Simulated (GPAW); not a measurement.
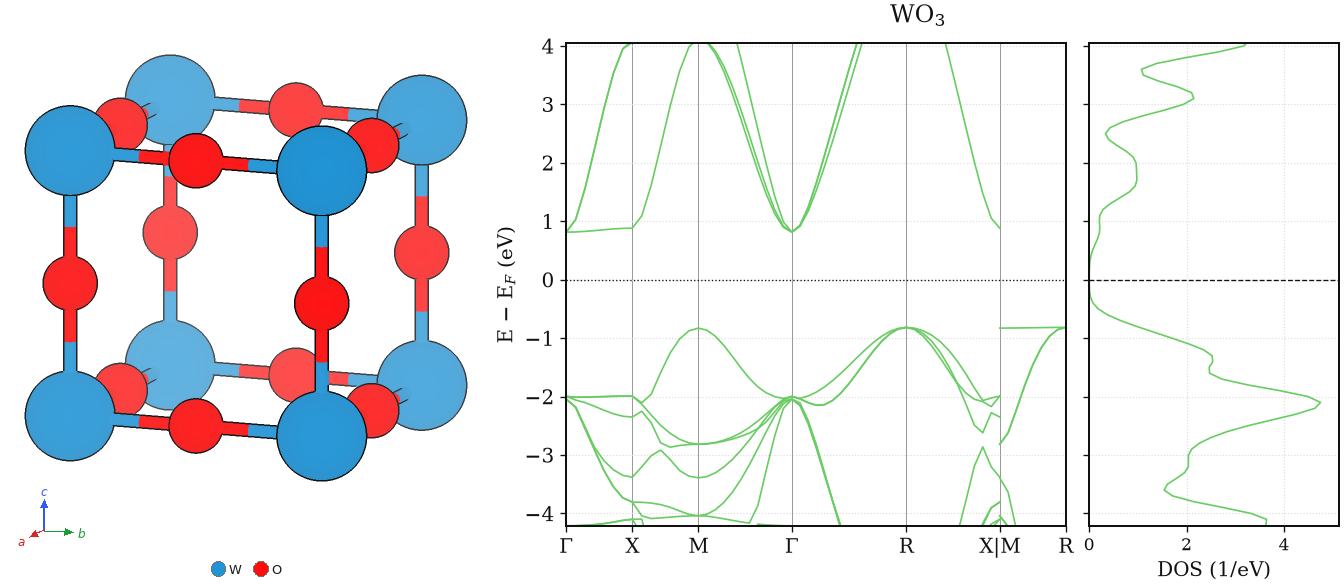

Band structure and density of states, beside the structure. Energies are counted from the Fermi level. The DOS curve is built from the levels of the k mesh with Gaussians 0.55 eV wide, which also blur the band edges; ripples of that width can come from the mesh.

Structure: WO₃, space group Pm-3m (No. 221), 4 atoms in the cell; cubic a = 3.806 Å.

Level of theory: PBEsol, W d U = 8 eV, PAW data sets generated in the run's folder for this functional, no spin polarisation, no spin-orbit coupling, 7×7×7 k mesh, 800 eV cutoff; code GPAW 26.7.0.

Question: Is there a gap? Give its size, its kind and where the band edges lie.

Answer: The bands leave a gap. The gap along this path is 1.63 eV and indirect, from the valence-band top at R to the conduction-band bottom at Γ; the smallest direct gap is 2.81 eV, at Γ. At X the lowest conduction band lies only 0.07 eV higher. At M the top valence band lies only 0.01 eV lower.

Question: How many bands meet at the valence-band top?

Answer: Three bands meet at the valence-band top at R: it is triply degenerate (spin aside).

Question: What are the direct gaps at Γ and X?

Answer: The direct gaps are 2.81 eV at Γ and 2.87 eV at X.

Question: Where is the tallest peak of the filled states in the window?

Answer: Within the window shown, the tallest peak of the filled states lies 1.3 eV under the valence-band top, at about 4.7 states per eV and cell.

Spin-orbit coupling is left out, which matters for W. The usual form of WO3 is monoclinic.

Cost: the PBEsol+U band structure behind this (4 atoms in its input) took 69 s of wall time on one thread of Arm Neoverse V2. The host was shared, so the time is rough.
